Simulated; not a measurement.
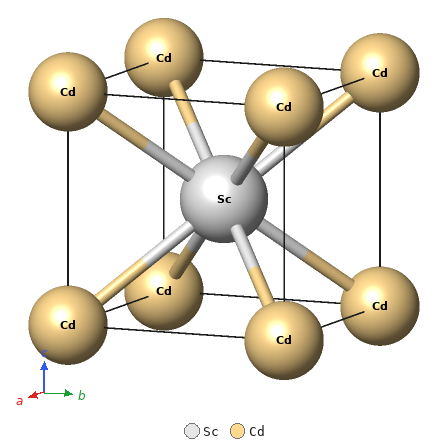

System: ScCd, space group Pm-3m (No. 221). The picture shows the conventional cell.

Starting cell:
```xyz
2
Lattice="3.5430 0.0000 0.0000 0.0000 3.5430 0.0000 0.0000 0.0000 3.5430" Properties=species:S:1:pos:R:3 pbc="T T T"
Sc    1.7715    1.7715    1.7715
Cd    0.0000    0.0000    0.0000
```

How it was computed, with an electronic-structure code: volume, enthalpy and cell of a crystal along a series of hydrostatic pressures at zero temperature, keeping its symmetry; changes are against the given cell; the k mesh follows the cell and the gap; plane waves with PAW datasets, Γ-centred k mesh. Level: PBE, no spin polarisation.

- wave cutoff: 420 eV
- occupations: Gaussian
- k mesh at zero pressure: 12×12×12
- smearing width at zero pressure: 0.1 eV

The change of b equals the change of a; the change of c equals the change of a.

What does the calculation give for the volume change and change of a against applied pressure? The applied pressure takes the values −1, 0, 1, 4, 12, 25, 50, 90 GPa.

The volume change falls from 1.54 % at applied pressure −1 GPa to −38.08 % at 90 GPa. The change of a falls from 0.51 % at applied pressure −1 GPa to −14.77 % at 90 GPa. The solid is metallic at every point.

```csv
applied pressure (GPa),volume change (%),change of a (%)
-1,1.54,0.51
0,0.00,0.00
1,-1.45,-0.49
4,-5.17,-1.76
12,-12.47,-4.34
25,-20.23,-7.26
50,-29.45,-10.98
90,-38.08,-14.77
```

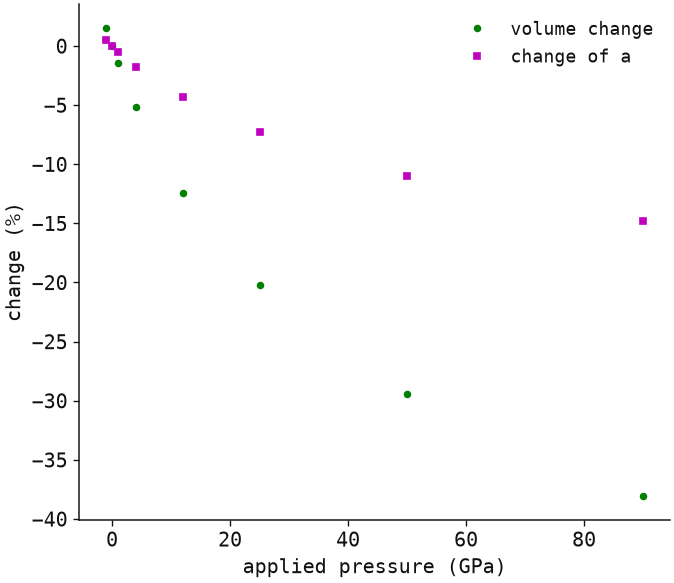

Limits of the calculation: far from the equilibrium volume.

Run times: 8 timed runs behind this (inputs of 2 atoms) needed 3.8 to 50 s of wall time each (median 23 s), on 1 to 4 threads of AMD EPYC 7R43 (Zen 3), where recorded. Among them: PBE cell relaxation, 3.8 s on 4 threads. Launch command of the longest: `dft run input.yaml --threads 1 --pin off --max-ram 1331MiB --backend cpu --events-out ev --progress --plain --runs-dir out`. Some hosts were shared, and the program was a development build.
